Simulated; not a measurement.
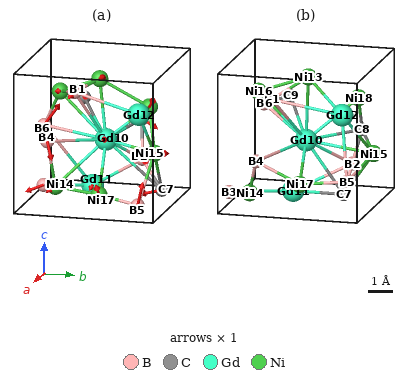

The structure of an amorphous cell of composition GdNi$_{2}$B$_{2}$C (coarse preliminary run) before (left) and after (right) a relaxation, at one scale. The red arrows give the displacements, at their true length.

The picture is a ball-and-stick view of the cell of the calculation, seen slightly off an axis.

Method: DFT PBEsol, scalar-relativistic, plane waves, PAW.

Input file:
```yaml
crystal:
  lattice:
    - [6.0433111157, 0.0, 0.0]
    - [0.0, 6.0433111157, 0.0]
    - [0.0, 0.0, 6.0433111157]
  atoms:
    - { symbol: B, position: [0.8210045277, 0.3890099243, 0.8538348828] }
    - { symbol: B, position: [0.2786363589, 0.7310314546, 0.2612491513] }
    - { symbol: B, position: [0.5043673294, 0.0821338031, 0.0877585521] }
    - { symbol: B, position: [0.9035961474, 0.2149496448, 0.509509607] }
    - { symbol: B, position: [0.9452516664, 0.875590571, 0.1048118017] }
    - { symbol: B, position: [0.4324058848, 0.0672166184, 0.4988356887] }
    - { symbol: C, position: [0.4306454304, 0.9108461365, 0.0877166133] }
    - { symbol: C, position: [0.159611511, 0.6972102794, 0.5175300862] }
    - { symbol: C, position: [0.1292560896, 0.2743755245, 0.6356921353] }
    - { symbol: Gd, position: [0.5554505381, 0.5432088673, 0.4583120682], spin: 7.51 }
    - { symbol: Gd, position: [0.2089832681, 0.3549670248, 0.0297111148], spin: 7.51 }
    - { symbol: Gd, position: [0.8951128187, 0.8693650901, 0.7430969992], spin: 7.51 }
    - { symbol: Ni, position: [0.558481987, 0.4997184971, 0.8907894136] }
    - { symbol: Ni, position: [0.7599786689, 0.2350117022, 0.1519070936] }
    - { symbol: Ni, position: [0.6576330584, 0.9191939638, 0.4096325722] }
    - { symbol: Ni, position: [0.5437047666, 0.2118874736, 0.779145653] }
    - { symbol: Ni, position: [0.8823399218, 0.5806931067, 0.1451218154] }
    - { symbol: Ni, position: [0.4843470029, 0.8369361956, 0.6930778826] }
basis:
  ecutwfc: 420
kpoints:
  mp_grid: { grid: [1, 1, 1] }
hamiltonian:
  xc: pbesol
scf:
  occupations: { method: gaussian, width: 0.1 }
  lower_state_search: "off"
  convergence: { dr2_threshold: 0.0001 }
output:
  forces: true
  stress: false
  eigenvalues: true
  populations: true
  hubbard: { sites: [{ species: Gd, l: f }] }
magnetization:
  spin_polarized: true
relax:
  adjacent_minimum: "off"
  f_tol: 0.3
  max_steps: 10
```

Launched with:
```bash
dft run input.yaml --threads 8 --pin off --max-ram 14336MiB --backend cpu --events-out ev --progress --plain --runs-dir out
```

Q: Summarise the run.

A: The relaxation stopped without meeting its thresholds, so the last structure isn't shown to be converged. It used up its limit of 10 steps. The atom that moves furthest is B6 (1.25 Å roughly along [−2 1 2]). Largest moves by element: B 1.25 Å, C 1.01 Å, Ni 0.75 Å, Gd 0.35 Å. The lattice vectors keep their values. Among the contacts that change: B6–Gd11 3.891 → 2.605 Å, B4–Ni17 3.123 → 2.074 Å, B5–Gd12 2.207 → 3.245 Å, B5–Gd12 (another image) 3.869 → 2.839 Å. New near contacts form, among them: B2–Ni17 (2.66 → 2.06 Å), B4–Ni17 (3.12 → 2.07 Å), B6–C9 (2.37 → 1.49 Å), B6–Gd11 (3.89 → 2.60 Å). Bond angles that change, for instance: B3–Ni15–B6 74.4° → 128.2°, B2–C8–Ni18 90.8° → 143.2°, Gd10–C7–Ni18 121.1° → 165.0°. Over 9 geometry steps the energy falls by 1178 meV per atom. Largest force component: 28 eV/Å at the start, 1.3 eV/Å at the end.

Limits of the set-up: the periodic images lie only 6.0 Å apart, so the values are limited by the cell's size.

Timing: the PBEsol relaxation behind this (18 atoms in its input) lasted 18 s of wall time on 8 threads of Arm Neoverse V1, with a peak memory of 0.57 GiB. The host was shared, and the program was a development build.
